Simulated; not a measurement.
**What a change does: single-point calculation on CoSi₂**

System: CoSi₂ (3 atoms in the cell).
Method of the first run: Kohn-Sham DFT of a periodic cell, PBE, built-in PAW, spin-polarised.

The structure derives from an entry of the Crystallography Open Database. Text and figures count atoms from 1; the logs count them from 0 in places.

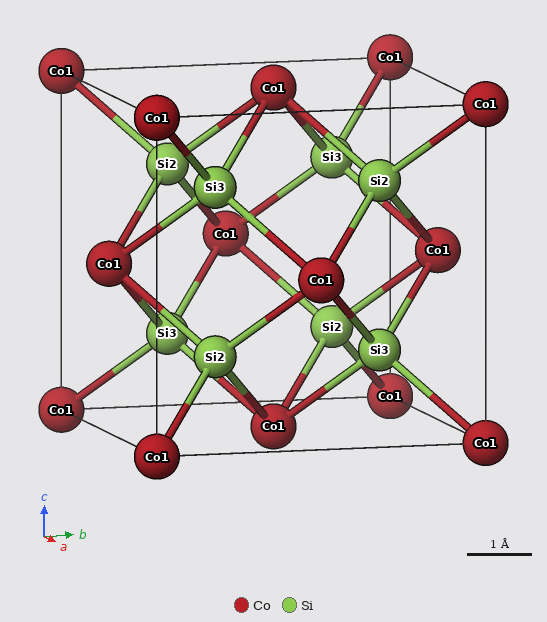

The structure as given in the input (ball-and-stick view of the cell 4 times as large as that of the calculation, set on its symmetry axes, seen slightly off an axis; atoms are numbered from 1 in the order of the input). An atom can appear more than once, as a periodic image. Near neighbours in the periodic cell (some may lie outside the picture): Co has 8 Si at 2.32 Å; Si has 4 Co at 2.32 Å.

**The input, the first run**
```yaml
crystal:
  lattice:
    - [0.0, 2.678, 2.678]
    - [2.678, 0.0, 2.678]
    - [2.678, 2.678, 0.0]
  atoms:
    - { symbol: Co, position: [0.0, 0.0, 0.0], spin: 0.09 }
    - { symbol: Si, position: [0.75, 0.75, 0.75] }
    - { symbol: Si, position: [0.25, 0.25, 0.25] }
hamiltonian:
  xc: pbe
  pseudopotentials: { kind: paw }
magnetization:
  spin_polarized: true
kpoints:
  mp_grid: { grid: [9, 9, 9] }
scf:
  occupations: { method: fermi_dirac, width: 0.05 }
output:
  forces: true
  stress: true
  eigenvalues: true
```

Launched with:
```bash
dft run input.yaml --threads 2 --pin off --max-ram 5632MiB --backend cpu --events-out ev --progress --plain --runs-dir out
```

Hardware: 2 threads of AMD EPYC (Zen 3), 192 GiB of memory available, shared host.

**Output, shortened to warnings, some set-up lines, iterations and results (the first run)**
```
WARN: the starting moments were not kept: the SCF closed with an absolute magnetisation of 4.2e-7 μB, where they sum to 0.09 μB in size (1 site). That is at most 0.1 of that sum. Measured as dr2_m measures the in/out step, that magnetisation stands 2.8e-13 eV from none, at or under the dr2_threshold of 1.0e-7 eV: it is no larger than a step whose dr2_m would equal this threshold. The system may …
Basis set: ecut = 420 eV, 749 PW (Γ), exchange–correlation on 54×54×54 points (8 copies of the dense FFT grid, shifted against one another)
Symmetry: 48 space group operations
k-points: 35 of 729
Initial density: superposition of atomic densities (chi_scale 0.1, normalization cell)
[...]
SCF iter   1: F=—  HF=-6397.606782 eV  |F-HF|=—  |Δ(HF+E_count)|=         —  Δρ=4.19e-2 (↑4.19e-2 ↓3.43e-2)  dr2=1.33e0  dr2_m=1.00e-2  M=0.012 μB ∫|m|=0.020 μB  β_m=0.30  …
SCF iter   2: F=—  HF=-6397.338204 eV  |F-HF|=—  |Δ(HF+E_count)|=   2.69e-1  Δρ=2.43e-2 (↑2.02e-2 ↓2.43e-2)  dr2=1.02e0  dr2_m=5.97e-3  M=0.009 μB ∫|m|=0.014 μB  β_m=0.33  …
SCF iter   3: F=—  HF=-6398.174860 eV  |F-HF|=—  |Δ(HF+E_count)|=   8.37e-1  Δρ=2.09e-2 (↑1.74e-2 ↓2.09e-2)  dr2=8.57e-1  dr2_m=3.48e-3  M=0.006 μB ∫|m|=0.010 μB  β_m=0.18  …
SCF iter   4: F=—  HF=-6398.701584 eV  |F-HF|=—  |Δ(HF+E_count)|=   5.27e-1  Δρ=1.41e-2 (↑1.37e-2 ↓1.41e-2)  dr2=4.36e-1  dr2_m=2.11e-3  M=0.006 μB ∫|m|=0.009 μB  β_m=0.22  …
SCF iter   5: F=—  HF=-6399.138962 eV  |F-HF|=—  |Δ(HF+E_count)|=   4.37e-1  Δρ=1.25e-2 (↑1.25e-2 ↓1.08e-2)  dr2=1.45e-1  dr2_m=6.68e-4  M=0.003 μB ∫|m|=0.005 μB  β_m=0.76  …
SCF iter   6: F=—  HF=-6399.141290 eV  |F-HF|=—  |Δ(HF+E_count)|=   2.33e-3  Δρ=1.14e-2 (↑1.09e-2 ↓1.14e-2)  dr2=1.28e-1  dr2_m=2.47e-5  M=-0.001 μB ∫|m|=0.001 μB  β_m=0.88  …
SCF iter   7: F=—  HF=-6399.174554 eV  |F-HF|=—  |Δ(HF+E_count)|=   3.33e-2  Δρ=6.38e-4 (↑5.99e-4 ↓6.38e-4)  dr2=7.79e-4  dr2_m=3.89e-6  M=-0.000 μB ∫|m|=0.000 μB  β_m=0.94  …
SCF iter   8: F=—  HF=-6399.175378 eV  |F-HF|=—  |Δ(HF+E_count)|=   8.24e-4  Δρ=2.31e-4 (↑2.09e-4 ↓2.31e-4)  dr2=1.11e-4  dr2_m=1.82e-7  M=0.000 μB ∫|m|=0.000 μB  β_m=0.97  …
SCF iter   9: F=—  HF=-6399.175450 eV  |F-HF|=—  |Δ(HF+E_count)|=   7.22e-5  Δρ=5.64e-5 (↑4.98e-5 ↓5.64e-5)  dr2=5.98e-6  dr2_m=5.78e-9  M=0.000 μB ∫|m|=0.000 μB  β_m=0.98  …
SCF iter  10: F=—  HF=-6399.175454 eV  |F-HF|=—  |Δ(HF+E_count)|=   3.58e-6  Δρ=9.52e-6 (↑9.17e-6 ↓9.52e-6)  dr2=1.02e-7  dr2_m=3.88e-11  M=-0.000 μB ∫|m|=0.000 μB  β_m=0.99  …
SCF iter  11: F=—  HF=-6399.175454 eV  |F-HF|=—  |Δ(HF+E_count)|=   4.03e-8  Δρ=8.68e-6 (↑8.54e-6 ↓8.68e-6)  dr2=8.25e-8  dr2_m=1.78e-12  M=-0.000 μB ∫|m|=0.000 μB  β_m=0.87  …
SCF iter  12: F=-6399.175454 eV  HF=-6399.175454 eV  |F-HF|=2.27e-8  |Δ(HF+E_count)|=   5.30e-9  Δρ=4.59e-6 (↑4.52e-6 ↓4.59e-6)  dr2=2.59e-8  dr2_m=4.03e-13  M=-0.000 μB …
SCF 1 converged in 12 iterations: F = -6399.175454 eV  dr2 = 2.59e-8
WARN: the starting moments were not kept: the SCF closed with an absolute magnetisation of 4.2e-7 μB, where they sum to 0.09 μB in size (1 site). That is at most 0.1 of that sum. Measured as dr2_m measures the in/out step, that magnetisation stands 2.8e-13 eV from none, at or under the …
SCF converged after 12 iterations
Magnetization: -0.0000 μB (12.5000 up, 12.5000 down)
Absolute magnetization: 0.0000 μB (∫|ρ↑−ρ↓|, with the PAW one-centre terms)
Spin contamination: 0.0000 ħ² per cell (⟨S²⟩ above its minimum at these occupations)
Per-site moments (μB) at R_I (Å): [(-3.0729395325622576e-7, 0.9566766129255746), (2.991415227715306e-8, 0.9566766129255746), (2.9914152256288904e-8, 0.9566766129255748)]
Free energy (F): -6399.175454 eV
Harris-Foulkes:  -6399.175454 eV  (|F-HF|=2.27e-8)
Internal energy: -6399.165337 eV  (E = F + TS)
E sigma→0 (E₀):  -6399.170395 eV
Entropy (-TS):   -0.010117 eV (-3.372 meV/atom)
Fermi energy:    12.855846 eV
--- Per-component energies (eV) ---
  E_band       = -284.078298
  E_kinetic    = 547.543220
  E_local      = -4096.223148  (includes V_loc(G=0)·N_el)
  E_nonlocal   = 501.278558
  E_hartree    = 1782.288406
  E_xc         = -274.105549
  E_vxc        = -305.262126  (∫ρ·V_xc dr)
  E_paw        = -2541.460540  (= ΣΔE_a)
[...]
```

For the second run the input was changed thus:
```diff
-    - { symbol: Co, position: [0.0, 0.0, 0.0], spin: 0.09 }
+    - { symbol: Co, position: [0.0, 0.0, 0.0], spin: 2.0 }
```

How does the second run compare with the first run?

The energy is the same within 0.01 meV per atom. The number of SCF iterations is the same.

**Output, shortened to warnings, some set-up lines, iterations and results (the second run)**
```
WARN: the starting moments were not kept: the SCF closed with an absolute magnetisation of 4.2e-7 μB, where they sum to 2 μB in size (1 site). That is at most 0.1 of that sum. Measured as dr2_m measures the in/out step, that magnetisation stands 2.1e-14 eV from none, at or under the dr2_threshold of 1.0e-7 eV: it is no larger than a step whose dr2_m would equal this threshold. The system may hold …
Basis set: ecut = 420 eV, 749 PW (Γ), exchange–correlation on 54×54×54 points (8 copies of the dense FFT grid, shifted against one another)
Symmetry: 48 space group operations
k-points: 35 of 729
Initial density: superposition of atomic densities (chi_scale 0.1, normalization cell)
[...]
SCF iter   1: F=—  HF=-6398.191072 eV  |F-HF|=—  |Δ(HF+E_count)|=         —  Δρ=1.52e-1 (↑1.52e-1 ↓9.31e-2)  dr2=1.48e0  dr2_m=5.02e0  M=0.314 μB ∫|m|=0.417 μB  β_m=0.30  …
SCF iter   2: F=—  HF=-6397.602377 eV  |F-HF|=—  |Δ(HF+E_count)|=   5.89e-1  Δρ=1.06e-1 (↑8.34e-2 ↓1.06e-1)  dr2=1.02e0  dr2_m=3.03e0  M=0.195 μB ∫|m|=0.291 μB  β_m=0.64  …
SCF iter   3: F=—  HF=-6399.343755 eV  |F-HF|=—  |Δ(HF+E_count)|=    1.74e0  Δρ=5.39e-2 (↑5.39e-2 ↓2.81e-2)  dr2=4.09e-1  dr2_m=4.96e-1  M=0.064 μB ∫|m|=0.123 μB  β_m=0.78  …
SCF iter   4: F=—  HF=-6399.221189 eV  |F-HF|=—  |Δ(HF+E_count)|=   1.23e-1  Δρ=1.59e-2 (↑1.59e-2 ↓1.33e-2)  dr2=3.45e-1  dr2_m=8.82e-4  M=-0.006 μB ∫|m|=0.010 μB  β_m=0.76  …
SCF iter   5: F=—  HF=-6399.162202 eV  |F-HF|=—  |Δ(HF+E_count)|=   5.90e-2  Δρ=9.91e-3 (↑9.91e-3 ↓8.30e-3)  dr2=7.00e-2  dr2_m=2.43e-4  M=0.001 μB ∫|m|=0.006 μB  β_m=0.88  …
SCF iter   6: F=—  HF=-6399.172995 eV  |F-HF|=—  |Δ(HF+E_count)|=   1.08e-2  Δρ=4.02e-3 (↑2.54e-3 ↓4.02e-3)  dr2=9.48e-3  dr2_m=3.25e-4  M=-0.004 μB ∫|m|=0.005 μB  β_m=0.94  …
SCF iter   7: F=—  HF=-6399.175356 eV  |F-HF|=—  |Δ(HF+E_count)|=   2.36e-3  Δρ=6.58e-4 (↑6.58e-4 ↓3.58e-4)  dr2=4.63e-4  dr2_m=1.38e-5  M=-0.001 μB ∫|m|=0.001 μB  β_m=0.97  …
SCF iter   8: F=—  HF=-6399.175443 eV  |F-HF|=—  |Δ(HF+E_count)|=   8.69e-5  Δρ=1.73e-4 (↑1.58e-4 ↓1.73e-4)  dr2=5.75e-5  dr2_m=1.13e-7  M=-0.000 μB ∫|m|=0.000 μB  β_m=0.99  …
SCF iter   9: F=—  HF=-6399.175453 eV  |F-HF|=—  |Δ(HF+E_count)|=   1.08e-5  Δρ=1.83e-5 (↑1.76e-5 ↓1.83e-5)  dr2=7.23e-7  dr2_m=1.39e-8  M=0.000 μB ∫|m|=0.000 μB  β_m=0.99  …
SCF iter  10: F=—  HF=-6399.175454 eV  |F-HF|=—  |Δ(HF+E_count)|=   4.48e-7  Δρ=6.57e-6 (↑6.57e-6 ↓5.18e-6)  dr2=4.37e-8  dr2_m=3.41e-10  M=0.000 μB ∫|m|=0.000 μB  β_m=1.00  …
SCF iter  11: F=—  HF=-6399.175454 eV  |F-HF|=—  |Δ(HF+E_count)|=   3.33e-9  Δρ=4.11e-7 (↑4.11e-7 ↓2.86e-7)  dr2=1.80e-10  dr2_m=8.89e-12  M=0.000 μB ∫|m|=0.000 μB  β_m=1.00  …
SCF iter  12: F=-6399.175454 eV  HF=-6399.175454 eV  |F-HF|=8.78e-10  |Δ(HF+E_count)|=  1.45e-10  Δρ=9.05e-7 (↑9.05e-7 ↓9.03e-7)  dr2=9.09e-10  dr2_m=1.27e-13  M=0.000 μB …
SCF 1 converged in 12 iterations: F = -6399.175454 eV  dr2 = 9.09e-10
WARN: the starting moments were not kept: the SCF closed with an absolute magnetisation of 4.2e-7 μB, where they sum to 2 μB in size (1 site). That is at most 0.1 of that sum. Measured as dr2_m measures the in/out step, that magnetisation stands 2.1e-14 eV from none, at or under the dr2_threshold …
SCF converged after 12 iterations
Magnetization: 0.0000 μB (12.5000 up, 12.5000 down)
Absolute magnetization: 0.0000 μB (∫|ρ↑−ρ↓|, with the PAW one-centre terms)
Spin contamination: 0.0000 ħ² per cell (⟨S²⟩ above its minimum at these occupations)
Per-site moments (μB) at R_I (Å): [(1.2091365613191523e-7, 0.9566766129255746), (1.8947740543462363e-8, 0.9566766129255746), (1.894774046545348e-8, 0.9566766129255748)]
Free energy (F): -6399.175454 eV
Harris-Foulkes:  -6399.175454 eV  (|F-HF|=8.78e-10)
Internal energy: -6399.165337 eV  (E = F + TS)
E sigma→0 (E₀):  -6399.170395 eV
Entropy (-TS):   -0.010117 eV (-3.372 meV/atom)
Fermi energy:    12.855813 eV
--- Per-component energies (eV) ---
  E_band       = -284.079405
  E_kinetic    = 547.543341
  E_local      = -4096.234205  (includes V_loc(G=0)·N_el)
  E_nonlocal   = 501.281262
  E_hartree    = 1782.297903
  E_xc         = -274.105286
  E_vxc        = -305.261790  (∫ρ·V_xc dr)
  E_paw        = -2541.462068  (= ΣΔE_a)
[...]
```

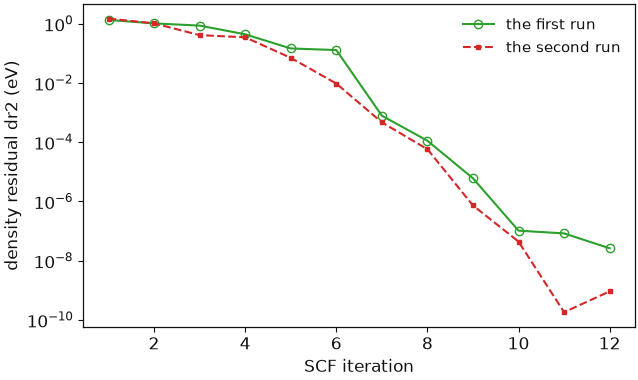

Convergence of the two runs: density residual dr2 against the SCF iteration. The first run takes 12 iterations in all, and the second run takes 12.

**The two runs side by side**

```tsv
quantity	the first run	the second run
outcome	converged	converged
free energy per atom (eV)	−2133.0585	−2133.0585
energy per atom, smearing taken to zero (eV)	−2133.0568	−2133.0568
gap on the mesh (eV)	0.00	0.00
net moment of the cell (μB)	0.00	0.00
absolute moment of the cell (μB)	0.00	0.00
pressure (GPa)	0.47	0.47
largest force (eV/Å)	0.000	0.000
SCF iterations	12	12
irreducible k-points	35	35
plane waves at Γ	749	749
wall time (shared host)	1.8 s	1.9 s
```

For both runs: Warnings: starting moments were lost or changed.
